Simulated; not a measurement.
# Run report: Ba$_{3}$Ti$_{3}$ClO$_{9}$, molecular dynamics (part 1 of 3)

System: Ba$_{3}$Ti$_{3}$ClO$_{9}$ (slab, 32 atoms in the cell).
Method: DFT PBE-D3(BJ), scalar-relativistic, plane waves, PAW, PAW set soft_1, no spin polarisation.

The structure derives from an entry of the Crystallography Open Database. The input holds or restrains some coordinates. It belongs to a series of runs on one base structure; here: dynamics from the start. Figures and captions count atoms from 1; the log counts them from 0 in places.

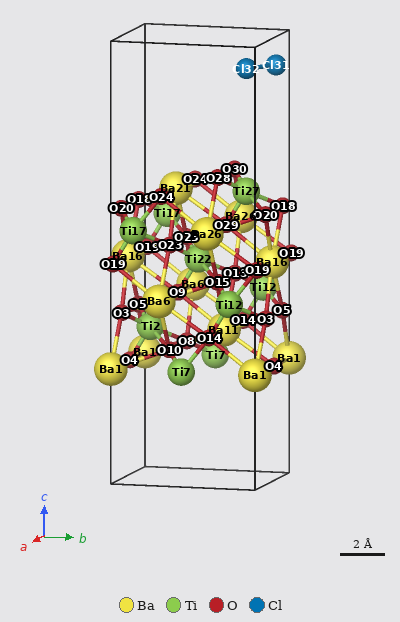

**Figure 1.** The starting structure (ball-and-stick view of the cell of the calculation, with the vacuum cut short, seen slightly off an axis; atoms are numbered from 1 in the order of the input). An atom can appear more than once, as a periodic image.

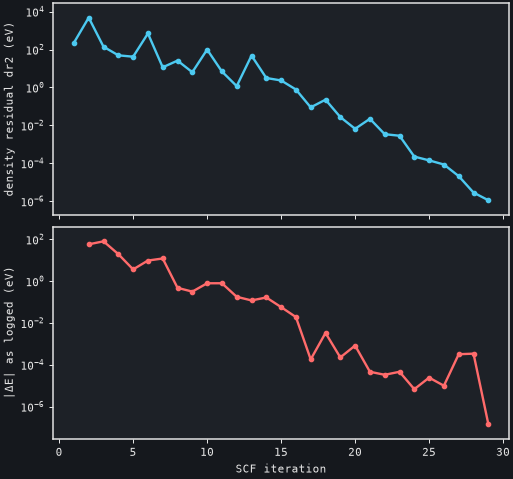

**Figure 2.** Convergence of the self-consistent field: density residual dr2 and size of the energy change against the SCF iteration. The residual falls unevenly and jumps up by a factor of two or more 7 times on the way down.

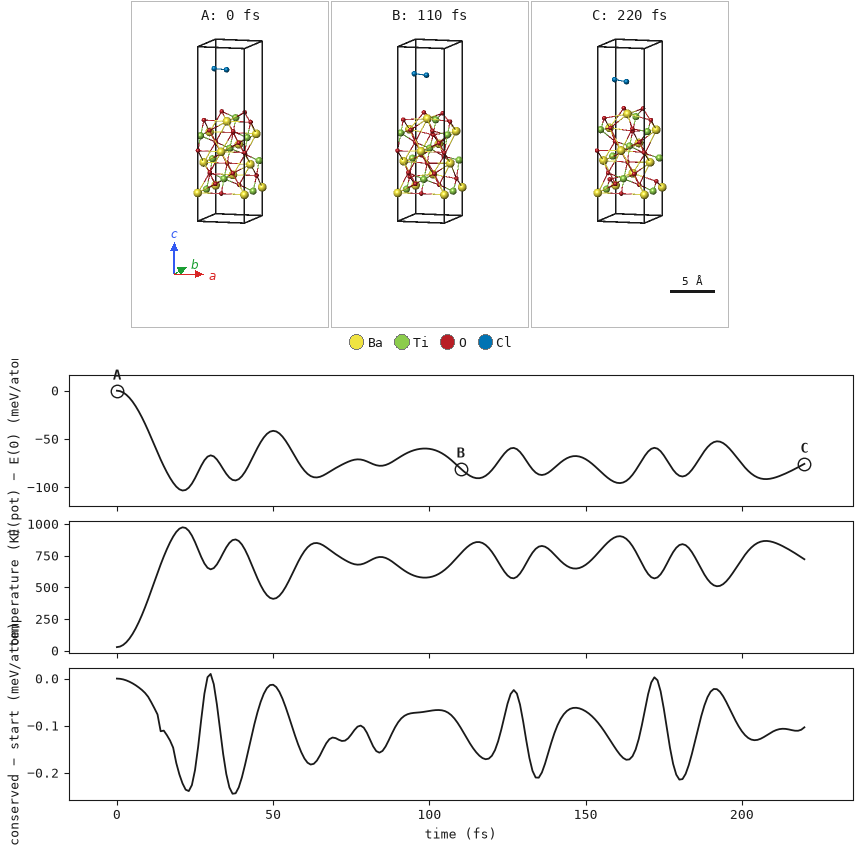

**Figure 3.** Frames of the molecular dynamics (ball-and-stick, simulation cell, with the vacuum cut short, seen slightly off an axis) above the curves, on which the letters mark them. The trajectory kept here has 221 frames over 220 fs. The temperature starts at 29 K, ranges from 29 to 974 K and averages 737 K over the second half. The potential energy ends 75.7 meV/atom below its first value. The conserved quantity stays within 0.25 meV/atom. With the common drift removed, the root-mean-square displacement is 0.47 Å, and Cl32 has moved furthest (1.39 Å).

These pictures come from the run below.

Input file:
```yaml
crystal:
  lattice:
    - [5.654034, 0.0, 0.0]
    - [0.0, 6.953776, 0.0]
    - [0.0, 0.0, 22.964091]
  atoms:
    - { symbol: Ba, position: [0.0, 0.0, 0.0435462] }
    - { symbol: Ti, position: [0.5, 0.1546667, 0.1146215] }
    - { symbol: O, position: [0.74605, 0.0142333, 0.1495977] }
    - { symbol: O, position: [0.5, 0.0142333, 0.0446692] }
    - { symbol: O, position: [0.25395, 0.0142333, 0.1495977] }
    - { symbol: Ba, position: [0.0, 0.3333333, 0.1856968] }
    - { symbol: Ti, position: [0.0, 0.488, 0.0435462] }
    - { symbol: O, position: [0.24605, 0.3475667, 0.0785224] }
    - { symbol: O, position: [0.5, 0.3475667, 0.1868198] }
    - { symbol: O, position: [0.75395, 0.3475667, 0.0785224] }
    - { symbol: Ba, position: [0.5, 0.6666667, 0.1146215] }
    - { symbol: Ti, position: [1.0, 0.8213333, 0.1856968] }
    - { symbol: O, position: [0.24605, 0.6809, 0.2206729] }
    - { symbol: O, position: [1.0, 0.6809, 0.1157445] }
    - { symbol: O, position: [0.75395, 0.6809, 0.2206729] }
    - { symbol: Ba, position: [0.5, 0.0, 0.2567721] }
    - { symbol: Ti, position: [1.0, 0.1546667, 0.3278474] }
    - { symbol: O, position: [0.24605, 0.0142333, 0.3628235] }
    - { symbol: O, position: [1.0, 0.0142333, 0.2578951] }
    - { symbol: O, position: [0.75395, 0.0142333, 0.3628235] }
    - { symbol: Ba, position: [0.5, 0.3333333, 0.3989226] }
    - { symbol: Ti, position: [0.5, 0.488, 0.2567721] }
    - { symbol: O, position: [0.74605, 0.3475667, 0.2917482] }
    - { symbol: O, position: [1.0, 0.3475667, 0.4000456] }
    - { symbol: O, position: [0.25395, 0.3475667, 0.2917482] }
    - { symbol: Ba, position: [1.0, 0.6666667, 0.3278474] }
    - { symbol: Ti, position: [0.5, 0.8213333, 0.3989226] }
    - { symbol: O, position: [0.74605, 0.6809, 0.4338988] }
    - { symbol: O, position: [0.5, 0.6809, 0.3289703] }
    - { symbol: O, position: [0.25395, 0.6809, 0.4338988] }
    - { symbol: Cl, position: [0.0049412, 0.9108067, 0.6402139] }
    - { symbol: Cl, position: [0.3197634, 0.7796706, 0.6423912] }
basis:
  ecutwfc: 420.0
kpoints:
  mp_grid: { grid: [2, 1, 1] }
hamiltonian:
  xc: pbe
  dispersion: d3bj
  pseudopotentials: { kind: paw, paw: { folder: soft_1 } }
scf:
  occupations: { method: fermi_dirac, width: 0.02 }
  lower_state_search: "off"
md:
  timestep: 1
  n_steps: 220
  ensemble: nve
  initial_velocities: zero
  seed: 443548
  initial_site_velocities:
    - { site: 30, velocity: [0.0, 0.0, -0.005217] }
    - { site: 31, velocity: [0.0, 0.0, -0.005217] }
  constraints: [{ sites: [0, 3, 6, 7, 9] }]
```

Command:
```bash
dft run input.yaml --threads 2 --pin off --max-ram 5120MiB --backend cpu --events-out ev --progress --plain --runs-dir out
```

Log:
```
Warning: md: disabling space-group detection — thermal motion breaks the input geometry's symmetry, so no spatial operation reduces the k-mesh or symmetrises the density; time reversal is kept, so that k and −k are solved as one point where they differ and the mesh holds both, and exact exchange and, on two spinor components, a DFT+U term hold to it where the run has them: on two components no moment then forms, and a state that bears one, which a typed moment (crystal.atoms[].spin; refused beside efield: under a hybrid functional) reaches, can lie lower, under hf by electronvolts; crystal.symmetry.detect: false (a key that needs symmetry detection or time reversal refuses this as the deck is read) with time_reversal: false beside it drops time reversal too
Engine: dft, aarch64-unknown-linux-gnu
Pseudopotentials: kind: paw
Pseudopotential: Ba, paw, valence charge 10, recommended cutoff 420 eV (normal), [file]
Pseudopotential: Ti, paw, valence charge 12, recommended cutoff 420 eV (normal), [file]
Pseudopotential: O, paw, valence charge 6, recommended cutoff 420 eV (normal), [file]
Pseudopotential: Cl, paw, valence charge 7, recommended cutoff 420 eV (normal), [file]
Functional definition: PBE
  parameter kappa = 0.804
  parameter beta = 0.06672455060314922
  exchange = pbe_x(kappa = kappa, mu = beta*pi^2/3)
  correlation = pbe_c(beta = beta)
Crystal: 32 atoms, lattice volume = 902.877 Å³
Basis set: ecut = 420 eV, 17653 PW (Γ), exchange–correlation on 80×96×320 points (8 copies of the dense FFT grid, shifted against one another)
Bands: 159, of which v1, the nominal top of the filled ones, is band 127 counted from 1 (126 counted from 0)
Symmetry: 1 space group operations
k-points: 2
Non-local potential: Ba, projectors of the file, l = 0: 3, l = 1: 2, l = 2: 2, l = 3: 2
Non-local potential: Ti, projectors of the file, l = 0: 3, l = 1: 2, l = 2: 3, l = 3: 1
Non-local potential: O, projectors of the file, l = 0: 2, l = 1: 2, l = 2: 1
Non-local potential: Cl, projectors of the file, l = 0: 2, l = 1: 2, l = 2: 1
PAW form: soft (Blöchl's): semilocal exchange-correlation on the pseudo side does not see the compensation charge
PAW one-centre angular grid: Ba, 194 points (default); XC on 64 Gauss nodes
PAW one-centre angular grid: Ti, 590 points (default); XC on 64 Gauss nodes
PAW one-centre angular grid: O, 110 points (default); XC on 64 Gauss nodes
PAW one-centre angular grid: Cl, 110 points (default); XC on 64 Gauss nodes
Initial wavefunctions: pseudopotential atomic-orbital guess
Functional: x = pbe(κ = 0.804, μ = 0.2195149727645171), c = pbe(β = 0.06672455060314922)
SCF iter   1: F=—  HF=-63159.612738 eV  |F-HF|=—  |Δ(HF+E_count)|=         —  Δρ=1.31e-1  dr2=2.29e2  ethr=3.10e-3  ⟨swp⟩=11.0  Hψ=1608  notcnv=0  defer=13
preconditioner: auto → Resta (q_TF=auto, 2.208 Å⁻¹)  ε∞=3.1  [insulator: Δε(μ)=0.399 eV  Ē_g=10.941 eV  σ=0.020 eV  W_gap=1.00  n_scr=162 (ndim 8)  ℏωp=15.9 eV  f_vac=0.424  D(μ)=0.01/eV (n_scr^D=0)  ε∞_Penn≈3.1  vacuum switching on, ρ_ref=8.7e-3 e/Å³]
SCF iter   2: F=—  HF=-63217.700053 eV  |F-HF|=—  |Δ(HF+E_count)|=    5.81e1  Δρ=2.93e-1  dr2=4.84e3  ethr=3.10e-3  ⟨swp⟩=7.5  Hψ=860  notcnv=0  defer=52  recentre
preconditioner: auto → LDOS  [insulator: Δε(μ)=0.081 eV  Ē_g=10.227 eV  σ=0.020 eV  W_gap=0.76  n_scr=162 (ndim 8)  ℏωp=17.2 eV  f_vac=0.437  D(μ)=13.75/eV (n_scr^D=80)  ε∞_Penn≈3.8  β→1.0]
SCF iter   3: F=—  HF=-63137.018804 eV  |F-HF|=—  |Δ(HF+E_count)|=    8.07e1  Δρ=8.77e-2  dr2=1.41e2  ethr=3.10e-3  ⟨swp⟩=5.5  Hψ=839  notcnv=0  defer=48
SCF iter   4: F=—  HF=-63117.316428 eV  |F-HF|=—  |Δ(HF+E_count)|=    1.97e1  Δρ=3.53e-2  dr2=4.97e1  ethr=3.10e-3  ⟨swp⟩=4.0  Hψ=655  notcnv=0  defer=50
SCF iter   5: F=—  HF=-63113.661218 eV  |F-HF|=—  |Δ(HF+E_count)|=    3.66e0  Δρ=2.52e-2  dr2=4.20e1  ethr=3.10e-3  ⟨swp⟩=3.5  Hψ=553  notcnv=0  defer=49
SCF iter   6: F=—  HF=-63123.374996 eV  |F-HF|=—  |Δ(HF+E_count)|=    9.71e0  Δρ=1.02e-1  dr2=7.04e2  ethr=3.10e-3  ⟨swp⟩=4.0  Hψ=652  notcnv=0  defer=50  recentre
SCF iter   7: F=—  HF=-63111.188877 eV  |F-HF|=—  |Δ(HF+E_count)|=    1.22e1  Δρ=2.45e-2  dr2=1.16e1  ethr=3.10e-3  ⟨swp⟩=4.0  Hψ=646  notcnv=0  defer=41
SCF iter   8: F=—  HF=-63110.707856 eV  |F-HF|=—  |Δ(HF+E_count)|=   4.81e-1  Δρ=3.67e-2  dr2=2.61e1  ethr=3.10e-3  ⟨swp⟩=2.0  Hψ=378  notcnv=0  defer=46
SCF iter   9: F=—  HF=-63110.390717 eV  |F-HF|=—  |Δ(HF+E_count)|=   3.17e-1  Δρ=2.01e-2  dr2=6.39e0  ethr=3.10e-3  ⟨swp⟩=2.0  Hψ=275  notcnv=0  defer=46
SCF iter  10: F=—  HF=-63111.185391 eV  |F-HF|=—  |Δ(HF+E_count)|=   7.95e-1  Δρ=5.21e-2  dr2=1.00e2  ethr=2.52e-3  ⟨swp⟩=2.0  Hψ=450  notcnv=0  defer=43  recentre
SCF iter  11: F=—  HF=-63110.389654 eV  |F-HF|=—  |Δ(HF+E_count)|=   7.96e-1  Δρ=1.95e-2  dr2=6.97e0  ethr=2.52e-3  ⟨swp⟩=2.0  Hψ=431  notcnv=0  defer=41
SCF iter  12: F=—  HF=-63110.211105 eV  |F-HF|=—  |Δ(HF+E_count)|=   1.79e-1  Δρ=8.74e-3  dr2=1.18e0  ethr=2.52e-3  ⟨swp⟩=2.0  Hψ=377  notcnv=0  defer=41
SCF iter  13: F=—  HF=-63110.331044 eV  |F-HF|=—  |Δ(HF+E_count)|=   1.20e-1  Δρ=3.79e-2  dr2=4.80e1  ethr=4.63e-4  ⟨swp⟩=3.0  Hψ=543  notcnv=0  defer=47  recentre
SCF iter  14: F=—  HF=-63110.165437 eV  |F-HF|=—  |Δ(HF+E_count)|=   1.66e-1  Δρ=9.57e-3  dr2=3.16e0  ethr=4.63e-4  ⟨swp⟩=3.0  Hψ=397  notcnv=0  defer=41
SCF iter  15: F=—  HF=-63110.107888 eV  |F-HF|=—  |Δ(HF+E_count)|=   5.75e-2  Δρ=7.58e-3  dr2=2.35e0  ethr=4.63e-4  ⟨swp⟩=3.0  Hψ=303  notcnv=0  defer=41
SCF iter  16: F=—  HF=-63110.088703 eV  |F-HF|=—  |Δ(HF+E_count)|=   1.92e-2  Δρ=5.08e-3  dr2=7.81e-1  ethr=4.63e-4  ⟨swp⟩=2.0  Hψ=284  notcnv=0  defer=41
SCF iter  17: F=—  HF=-63110.088885 eV  |F-HF|=—  |Δ(HF+E_count)|=   1.81e-4  Δρ=3.82e-3  dr2=8.96e-2  ethr=3.07e-4  ⟨swp⟩=1.5  Hψ=367  notcnv=0  defer=41
SCF iter  18: F=—  HF=-63110.085531 eV  |F-HF|=—  |Δ(HF+E_count)|=   3.35e-3  Δρ=2.74e-3  dr2=2.27e-1  ethr=3.53e-5  ⟨swp⟩=1.5  Hψ=278  notcnv=0  defer=41  recentre
SCF iter  19: F=—  HF=-63110.085306 eV  |F-HF|=—  |Δ(HF+E_count)|=   2.25e-4  Δρ=1.85e-3  dr2=2.75e-2  ethr=3.53e-5  ⟨swp⟩=2.0  Hψ=281  notcnv=0  defer=41
SCF iter  20: F=—  HF=-63110.084474 eV  |F-HF|=—  |Δ(HF+E_count)|=   8.32e-4  Δρ=6.37e-4  dr2=6.61e-3  ethr=1.08e-5  ⟨swp⟩=1.0  Hψ=277  notcnv=0  defer=41
SCF iter  21: F=—  HF=-63110.084428 eV  |F-HF|=—  |Δ(HF+E_count)|=   4.64e-5  Δρ=8.40e-4  dr2=2.23e-2  ethr=2.60e-6  ⟨swp⟩=2.0  Hψ=320  notcnv=0  defer=41  recentre
SCF iter  22: F=—  HF=-63110.084395 eV  |F-HF|=—  |Δ(HF+E_count)|=   3.32e-5  Δρ=4.06e-4  dr2=3.44e-3  ethr=2.60e-6  ⟨swp⟩=1.5  Hψ=282  notcnv=0  defer=41
SCF iter  23: F=—  HF=-63110.084348 eV  |F-HF|=—  |Δ(HF+E_count)|=   4.63e-5  Δρ=3.11e-4  dr2=2.85e-3  ethr=1.36e-6  ⟨swp⟩=1.0  Hψ=277  notcnv=0  defer=41
SCF iter  24: F=—  HF=-63110.084355 eV  |F-HF|=—  |Δ(HF+E_count)|=   6.81e-6  Δρ=2.07e-4  dr2=2.26e-4  ethr=1.12e-6  ⟨swp⟩=1.0  Hψ=277  notcnv=0  defer=41
SCF iter  25: F=—  HF=-63110.084331 eV  |F-HF|=—  |Δ(HF+E_count)|=   2.43e-5  Δρ=1.11e-4  dr2=1.43e-4  ethr=8.90e-8  ⟨swp⟩=2.0  Hψ=376  notcnv=0  defer=41
SCF iter  26: F=—  HF=-63110.084341 eV  |F-HF|=—  |Δ(HF+E_count)|=   9.98e-6  Δρ=7.06e-5  dr2=8.65e-5  ethr=5.61e-8  ⟨swp⟩=1.5  Hψ=303  notcnv=0  defer=41
SCF iter  27: F=—  HF=-63110.084021 eV  |F-HF|=—  |Δ(HF+E_count)|=   3.20e-4  Δρ=3.57e-5  dr2=2.11e-5  ethr=3.41e-8  ⟨swp⟩=1.5  Hψ=290  notcnv=0  defer=41
SCF iter  28: F=—  HF=-63110.083680 eV  |F-HF|=—  |Δ(HF+E_count)|=   3.41e-4  Δρ=1.31e-5  dr2=2.87e-6  ethr=8.32e-9  ⟨swp⟩=2.0  Hψ=345  notcnv=0  defer=41
SCF iter  29: F=—  HF=-63110.083680 eV  |F-HF|=—  |Δ(HF+E_count)|=   1.48e-7  Δρ=1.16e-5  dr2=1.13e-6  ethr=1.13e-9  ⟨swp⟩=2.0  Hψ=421  notcnv=0  defer=41
[...]
  greatest PAW one-centre occupation: 0.999 electrons in one spin orbital (limit 2), on the Ti atom at site 16 (counted from 0), in its partial waves of l = 0
md step     0: t =     0.00 fs  T =    28.7 K  F+E_penalty+E_count = -63110.08368013 eV  E_kin = 0.099999 eV  conserved = -63109.98368091 eV  (34 SCF iters)
Initial density: handed on by an earlier stage of this run
Initial wavefunctions: those handed on with the density
preconditioner: auto → LDOS  [metal: Δε(μ)=0.040 eV  Ē_g=10.097 eV  σ=0.020 eV  W_gap=0.46  n_scr=162 (ndim 8)  ℏωp=17.2 eV  f_vac=0.460  D(μ)=39.05/eV (n_scr^D=326)  β→1.0]
md step     1: t =     1.00 fs  T =    33.0 K  F+E_penalty+E_count = -63110.09874451 eV  E_kin = 0.115050 eV  conserved = -63109.98369468 eV  (14 SCF iters)
[... from here on the SCF iterations and repeated set-up lines of each step are left out, up to the last step ...]
md step     2: t =     2.00 fs  T =    45.7 K  F+E_penalty+E_count = -63110.14329045 eV  E_kin = 0.159555 eV  conserved = -63109.98373548 eV  (17 SCF iters)
md step     3: t =     3.00 fs  T =    66.7 K  F+E_penalty+E_count = -63110.21666478 eV  E_kin = 0.232863 eV  conserved = -63109.98380208 eV  (17 SCF iters)
md step     4: t =     4.00 fs  T =    95.7 K  F+E_penalty+E_count = -63110.31780655 eV  E_kin = 0.333915 eV  conserved = -63109.98389202 eV  (18 SCF iters)
md step     5: t =     5.00 fs  T =   132.2 K  F+E_penalty+E_count = -63110.44528339 eV  E_kin = 0.461281 eV  conserved = -63109.98400212 eV  (8 SCF iters)
md step     6: t =     6.00 fs  T =   175.7 K  F+E_penalty+E_count = -63110.59733099 eV  E_kin = 0.613199 eV  conserved = -63109.98413214 eV  (7 SCF iters)
md step     7: t =     7.00 fs  T =   225.7 K  F+E_penalty+E_count = -63110.77188649 eV  E_kin = 0.787605 eV  conserved = -63109.98428157 eV  (8 SCF iters)
md step     8: t =     8.00 fs  T =   281.4 K  F+E_penalty+E_count = -63110.96660497 eV  E_kin = 0.982154 eV  conserved = -63109.98445129 eV  (7 SCF iters)
md step     9: t =     9.00 fs  T =   342.2 K  F+E_penalty+E_count = -63111.17883173 eV  E_kin = 1.194179 eV  conserved = -63109.98465312 eV  (7 SCF iters)
md step    10: t =    10.00 fs  T =   407.0 K  F+E_penalty+E_count = -63111.40547298 eV  E_kin = 1.420557 eV  conserved = -63109.98491631 eV  (16 SCF iters)
md step    11: t =    11.00 fs  T =   474.9 K  F+E_penalty+E_count = -63111.64262107 eV  E_kin = 1.657331 eV  conserved = -63109.98529026 eV  (9 SCF iters)
md step    12: t =    12.00 fs  T =   544.3 K  F+E_penalty+E_count = -63111.88514281 eV  E_kin = 1.899452 eV  conserved = -63109.98569087 eV  (8 SCF iters)
md step    13: t =    13.00 fs  T =   613.5 K  F+E_penalty+E_count = -63112.12740742 eV  E_kin = 2.141292 eV  conserved = -63109.98611583 eV  (11 SCF iters)
md step    14: t =    14.00 fs  T =   680.6 K  F+E_penalty+E_count = -63112.36261743 eV  E_kin = 2.375363 eV  conserved = -63109.98725469 eV  (15 SCF iters)
```

Run time: a run of the PBE-D3(BJ) dynamics calculation behind this (32 atoms in its input) took 64 min on 2 threads of Arm Neoverse N1, with a peak memory of 2 GiB. The host was shared, so the time is rough. The program was a development build.
